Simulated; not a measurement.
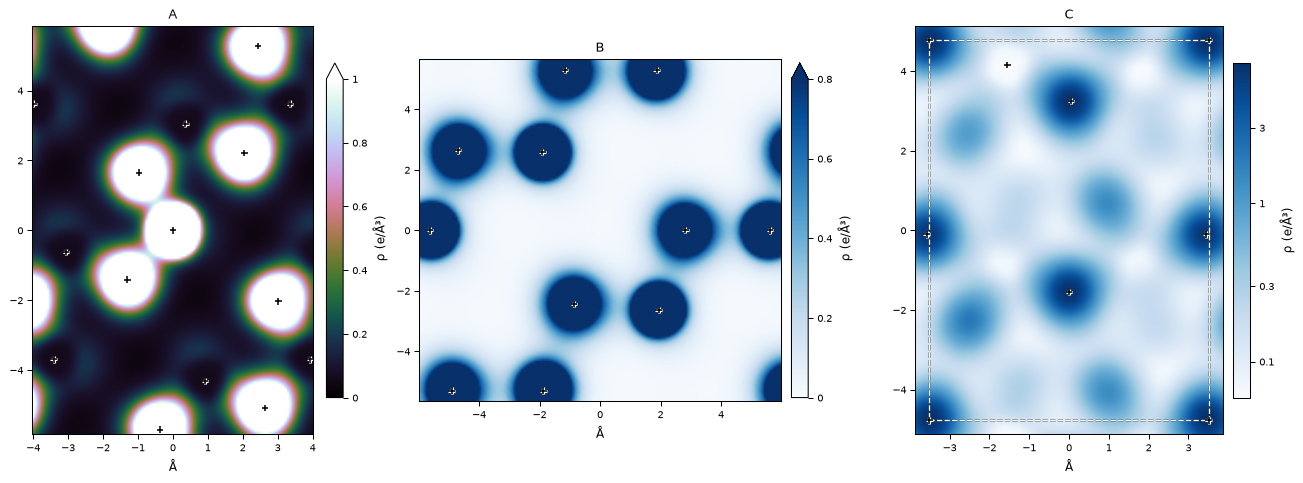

The valence pseudo-density of 3 systems, each on a plane through atoms (crosses mark nuclei in the plane).

Computed with DFT PBEsol, scalar-relativistic, plane waves, PAW.

System 1: TiAl17N18 (cell charge +1, with a compensating background) (cell with a defect), the (101̄) plane of the calculation cell. Computed without spin polarisation.

```cif
data_structure
_symmetry_space_group_name_H-M 'P 1'
_symmetry_Int_Tables_number 1
_cell_length_a 7.3433
_cell_length_b 7.3433
_cell_length_c 7.3433
_cell_angle_alpha 78.995
_cell_angle_beta 78.995
_cell_angle_gamma 78.995
_cell_volume 376.61
loop_
_atom_site_label
_atom_site_type_symbol
_atom_site_fract_x
_atom_site_fract_y
_atom_site_fract_z
_atom_site_occupancy
Ti1 Ti 0.28072 0.94738 0.28072 1
Al1 Al 0.27589 0.28121 0.94206 1
Al2 Al 0.94206 0.94255 0.61454 1
Al3 Al 0.27589 0.60873 0.61454 1
Al4 Al 0.94206 0.28121 0.27589 1
Al5 Al 0.61454 0.94255 0.94206 1
Al6 Al 0.94417 0.61083 0.94417 1
Al7 Al 0.61081 0.27748 0.61081 1
Al8 Al 0.61454 0.60873 0.27589 1
Al9 Al 0.22354 0.89020 0.88596 1
Al10 Al 0.22299 0.22545 0.55878 1
Al11 Al 0.88596 0.89020 0.22354 1
Al12 Al 0.22354 0.55263 0.22354 1
Al13 Al 0.88828 0.22277 0.88828 1
Al14 Al 0.55878 0.88965 0.55878 1
Al15 Al 0.88828 0.55494 0.55610 1
Al16 Al 0.55878 0.22545 0.22299 1
Al17 Al 0.55610 0.55494 0.88828 1
N1 N 0.15214 0.81881 0.15214 1
N2 N 0.15013 0.15070 0.81793 1
N3 N 0.81793 0.81680 0.48403 1
N4 N 0.15013 0.48460 0.48403 1
N5 N 0.81793 0.15070 0.15013 1
N6 N 0.48403 0.81680 0.81793 1
N7 N 0.81716 0.48383 0.81716 1
N8 N 0.48226 0.14892 0.48226 1
N9 N 0.48403 0.48460 0.15013 1
N10 N 0.43087 0.09753 0.09198 1
N11 N 0.42847 0.42769 0.76103 1
N12 N 0.09198 0.09753 0.43087 1
N13 N 0.43087 0.75865 0.43087 1
N14 N 0.09528 0.42921 0.09528 1
N15 N 0.76103 0.09514 0.76103 1
N16 N 0.09528 0.76194 0.76254 1
N17 N 0.76103 0.42769 0.42847 1
N18 N 0.76254 0.76194 0.09528 1
```

System 2: Al16SeO23 (cell with a defect), the (110) plane of the calculation cell. 

```xyz
40
Lattice="-4.7739 -2.7562 4.3383 4.7739 -2.7562 4.3383 0.0000 5.5124 4.3383" Properties=species:S:1:pos:R:3 pbc="T T T"
Al    0.0325    0.1021    1.9457
Al    0.0115   -2.7852    6.2532
Al   -2.3913    1.3493    6.2695
Al    2.4585    1.3977    6.1649
Al    0.0115    0.0290    4.5926
Al    0.0325   -2.8583    8.9000
Al   -2.3913    1.4069    8.9145
Al    2.4585    1.3585    9.0191
Al   -0.1688   -0.2774    8.5537
Al    0.0438    2.7441    4.0374
Al    2.3831   -1.3997    4.0756
Al   -2.3688   -1.3480    4.1081
Al    0.0438    0.0121   11.1466
Al   -0.1688    3.0336    6.6303
Al    2.3831   -1.3565    6.7702
Al   -2.3688   -1.4082    6.7376
Se    0.7582    1.3781    7.5920
O    -3.8390    1.3781    7.5920
O    -1.4447   -2.7663    7.5891
O    -1.4447    0.0101    3.2566
O    -0.7916    1.5495    5.3472
O    -0.6900   -1.3921    9.8051
O    -3.1003   -2.6197    5.4209
O     1.6959   -2.6267    5.4828
O     0.7310   -1.5748    7.6209
O     0.7541    1.2758    3.2382
O     3.1711    2.6557    7.5936
O    -1.7277    2.6985    7.5670
O    -1.7277    0.0577    7.6170
O     3.1711    0.1005    7.5904
O     0.7310   -1.1814    3.2248
O     0.7541   -4.0320    7.6075
O     1.6959   -0.1295    5.3629
O    -3.1003   -0.1365    5.4249
O    -0.7916    1.2067    9.8368
O    -0.6900    4.1483    5.3789
O    -0.8946   -1.3781    5.4229
O     3.8558   -1.3781    5.4229
O     1.4614    2.7978    5.3543
O     1.4614   -0.0416    9.8297
```

System 3: Cd15BiTe16 (cell with a defect), the (11̄0) plane of the calculation cell. Spin-polarised.

```
Bi Cd Te
1.0
     6.49109   -6.49109    6.49109
    -6.49109    6.49109    6.49109
    -6.49109   -6.49109   -6.49109
Bi Cd Te
1 15 16
Direct
  0.25000 0.25000 0.50000
  0.50577 0.25000 0.24939
  0.75000 0.25000 0.00000
  0.99939 0.50577 0.50000
  0.25000 0.50577 0.24939
  0.99939 0.25000 0.75577
  0.75000 0.75000 0.50000
  0.50061 0.50061 0.00638
  0.75638 0.50061 0.75061
  0.99423 0.74362 0.24423
  0.50577 0.99939 0.50000
  0.25000 0.75000 0.00000
  0.74362 0.99423 0.24423
  0.50061 0.75638 0.75061
  0.99423 0.99423 0.99362
  0.25000 0.99939 0.75577
  0.25000 0.98046 0.50000
  0.49813 0.99885 0.24885
  0.75072 0.00187 0.00072
  0.98046 0.25000 0.50000
  0.25000 0.25000 0.23046
  0.99885 0.99885 0.74813
  0.74928 0.50115 0.50000
  0.50115 0.25000 0.99928
  0.74928 0.25000 0.75115
  0.99885 0.49813 0.24885
  0.50115 0.74928 0.50000
  0.25000 0.50115 0.99928
  0.75072 0.75072 0.25187
  0.51954 0.51954 0.76954
  0.00187 0.75072 0.00072
  0.25000 0.74928 0.75115
```

Question: Which map belongs to which system?

Answer: Panel A is system 1, TiAl17N18: the plane holds Ti, Al and N. Al–N (1.90 Å): ρ at the midpoint is about 0.67 e/Å³. Panel B is system 3, Cd15BiTe16: the plane holds Bi, Cd and Te. Cd–Te (2.80 Å): ρ is about 0.36 e/Å³ halfway. Panel C is system 2, Al16SeO23: the plane holds Al and O. Al–O (1.83 Å): ρ at the midpoint is about 0.68 e/Å³.

Time and hardware: 3 timed runs behind this (PBEsol relaxation; inputs of 32 to 40 atoms) took 12 s to 3.6 min of wall time each, on 8 threads of Arm Neoverse V1 or Arm Neoverse V2. Launch command: `dft run input.yaml --threads 8 --pin off --max-ram 16384MiB --backend cpu --events-out ev --progress --plain --runs-dir out`. The hosts were shared, and the program was a development build.
